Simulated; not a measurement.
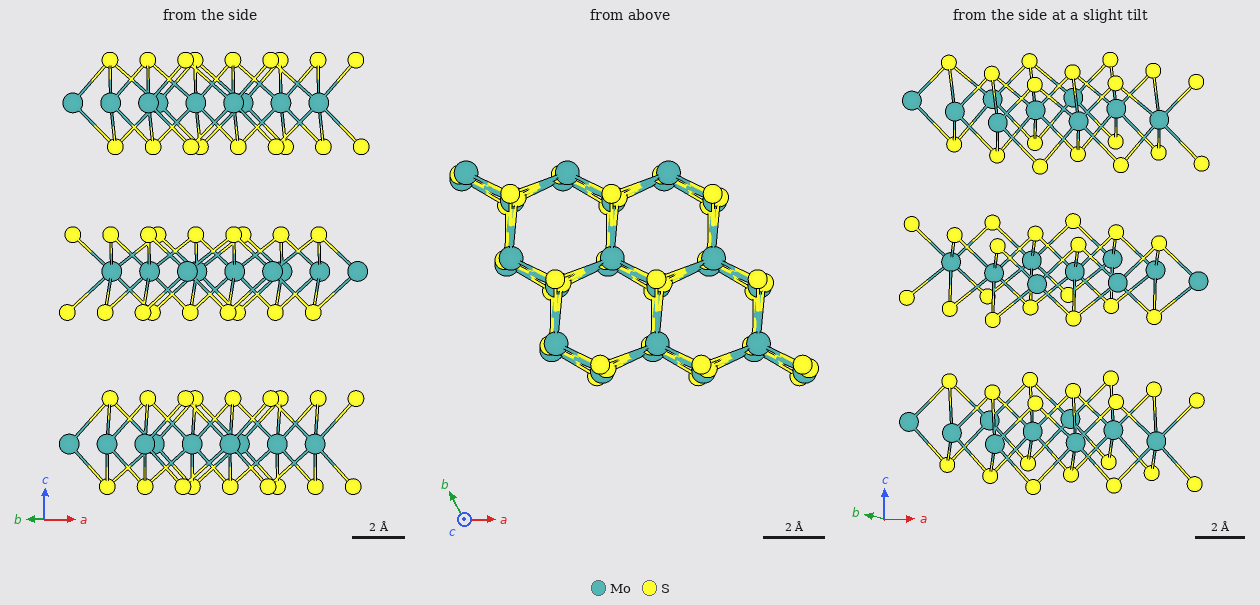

A ball-and-stick picture of a periodic slab, seen from the side, from above and from the side at a slight tilt. The surface normal points up in side views; the vacuum is left out. 3×3 cells are drawn in the plane, with atoms at the edges repeated.

The cell holds 3 Mo, 6 S.

Which atoms form the outer planes?

Answer. The top face ends in S, the bottom face in S. The two faces are alike.

Read the thickness off the scale bar.

Answer. About 17 Å from the lowest to the highest atom.

Give the sequence of planes from the top.

Answer. Nine planes: S / Mo / S / S / Mo / S / S / Mo / S.

The cell started as a structure listed in the Materials Project. The cell was then strained or its atoms displaced on purpose. An electronic-structure calculation with the program was run on it.

At this level of theory the run's own cell isn't at rest (stretched, at -8 GPa and force components up to 3.3 eV/Å), so its distances can differ from those at equilibrium, the more so the softer the solid.

Cost: the r2SCAN single point behind this (9 atoms in its input) needed 1.8 min of wall time on 2 threads of virtual AMD Turin (Zen 5), with a peak memory of 1.5 GiB. The host was shared, so the time is rough. The program was a development build.
